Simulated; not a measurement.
**W$_{3}$O: density, localisation and related maps**

Input file:

```
crystal:
  lattice:
    - [4.903819911, 0.0, 0.0]
    - [0.0, 4.903819911, 0.0]
    - [0.0, 0.0, 4.976290156]
  atoms:
    - { symbol: W, position: [0.5, 0.75, 0.0] }
    - { symbol: W, position: [0.0, 0.5, 0.75] }
    - { symbol: W, position: [0.25, 0.0, 0.5] }
    - { symbol: W, position: [0.5, 0.25, 0.0] }
    - { symbol: W, position: [0.0, 0.5, 0.25] }
    - { symbol: W, position: [0.75, 0.0, 0.5] }
    - { symbol: O, position: [0.5, 0.5, 0.5] }
    - { symbol: O, position: [0.0, 0.0, 0.0] }
basis:
  ecutwfc: 420
kpoints:
  mp_grid: { grid: [8, 8, 8] }
hamiltonian:
  xc: pbesol
scf:
  occupations: { method: gaussian, width: 0.15 }
output:
  forces: true
  stress: true
  eigenvalues: true
  write_density: true
  write_potential: true
  elf: true
  volumetric_format: npy
```

Run with:

```sh
dft run input.yaml --threads 2 --pin off --max-ram 5120MiB --backend cpu --events-out ev --progress --plain --runs-dir out
```

Below, planes, directions and counts refer to the conventional cell (a = 4.90 Å, b = 4.90 Å, c = 4.98 Å, α = 90.00°, β = 90.00°, γ = 90.00°).

Space group P4₂/mmc; a structure from a database of computed crystals, not necessarily the ambient phase; changed on purpose from its base cell (strain +0.015 along x and y, +0.030 along z, atoms carried along); computed pressure about −14 GPa in this cell.

The calculation used DFT PBEsol, scalar-relativistic, plane waves, PAW.

In a PAW calculation such maps are meaningful between the atoms, not at the nuclei.

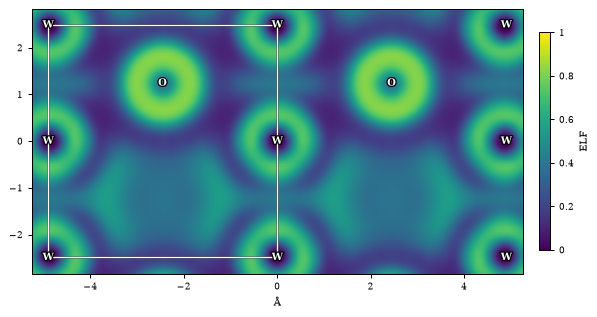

Figure 1. ELF on the (010) plane of the conventional cell.

### Interpret the plot.

The plane passes through W and O nuclei. W–O (2.75 Å): the ELF is about 0.10 at the midpoint: no localised pair shows between them. The features right at W lie inside the PAW spheres, where the map follows smoothed inner orbitals and isn't to be read closely.

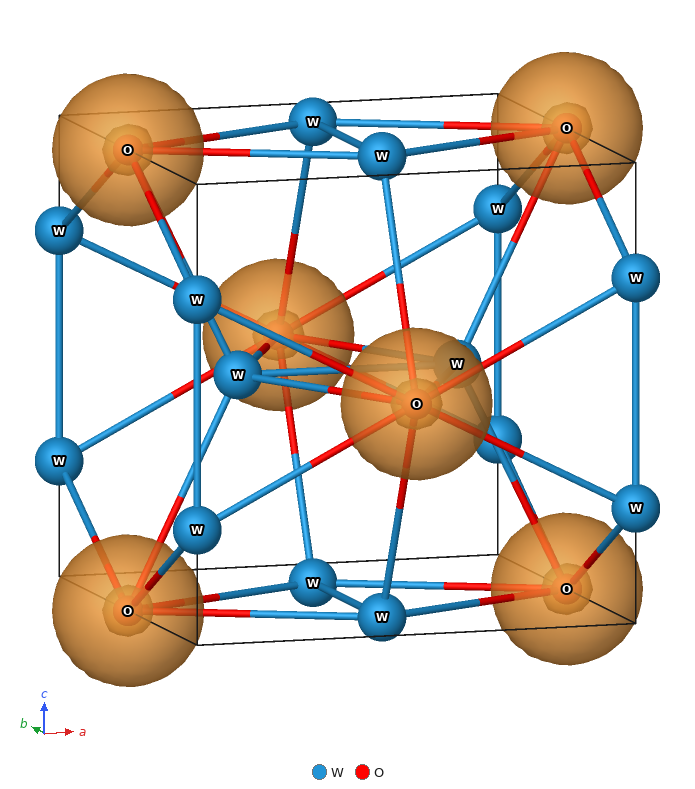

Figure 2. Isosurface of the electron localisation function at 0.65 (orange), seen slightly off an axis. Only the valence region is drawn (cores and ρ < 0.01 e/Å³ removed). Sticks mark near contacts.

### Describe the localisation domains.

The ELF exceeds this value in two regions wrapped around O (the valence shell of each), counted in one cell of 8 atoms. Regions shared between cells count once.


W–W (2.45 Å): the ELF is about 0.40 at the midpoint. W–O (2.74 Å): the ELF is about 0.10 at the midpoint; no localised pair shows between them.

### Metal or insulator at this level of theory?

It has no gap at the Fermi level in this calculation; for some compounds with open d or f shells that is a failure of the functional, or of the magnetic order tried, and not a property.

The PBEsol single point behind this (8 atoms in its input) took 15 s of wall time on 2 threads of Intel Xeon at 2.7 GHz, with a peak memory of 0.67 GiB. The host was shared with other jobs. The program was a development build.
